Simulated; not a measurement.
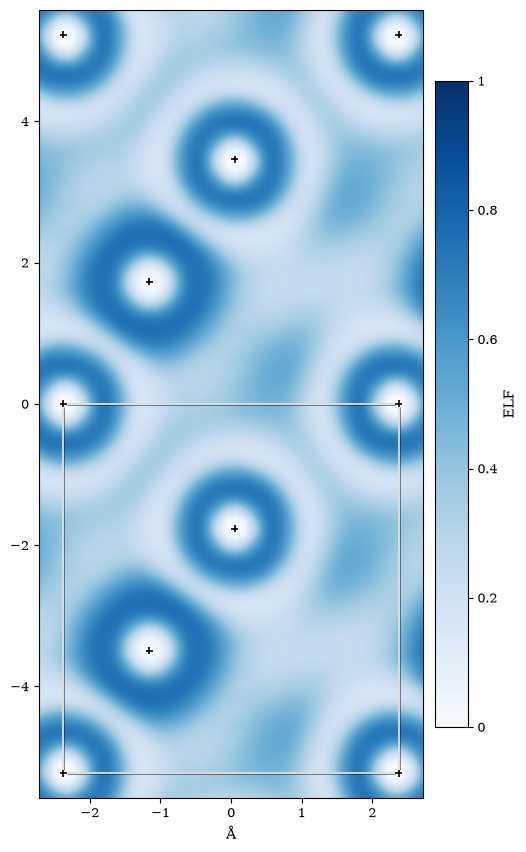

The electron localisation function on a plane through atoms (crosses mark nuclei in the plane).

All numbers below come from DFT PBE, scalar-relativistic, plane waves, PAW.

Candidates:
A. Sb7Mo3, a = 9.66 Å, b = 9.66 Å, c = 9.66 Å, α = 90.00°, β = 90.00°, γ = 90.00°. Space group Im-3m; computed without spin polarisation.
B. SrAlSi, a = 4.27 Å, b = 4.27 Å, c = 4.74 Å, α = 90.00°, β = 90.00°, γ = 120.00°. Space group P-6m2; a structure from a database of computed crystals, not necessarily the ambient phase; computed without spin polarisation.
C. W2C, a = 4.75 Å, b = 6.10 Å, c = 5.23 Å, α = 90.00°, β = 90.00°, γ = 90.00°. Space group Pbcn; a structure from a database of computed crystals, not necessarily the ambient phase.

### Which system is this?

Candidate C: W2C on the (010) plane of the conventional cell, which holds W and C. W–C (2.11 Å): the ELF peaks at about 0.75 in the valence shell of C, 0.7 Å from its nucleus, and is about 0.30 at the midpoint. W–W (2.92 Å): the ELF is about 0.30 at the midpoint.

Time and hardware: 3 timed runs behind this (PBE cell relaxation; inputs of 3 to 20 atoms) took 56 s to 3.1 min of wall time each, on 1 to 8 threads of Arm Neoverse V1. The hosts were shared with other jobs. The program was a development build.
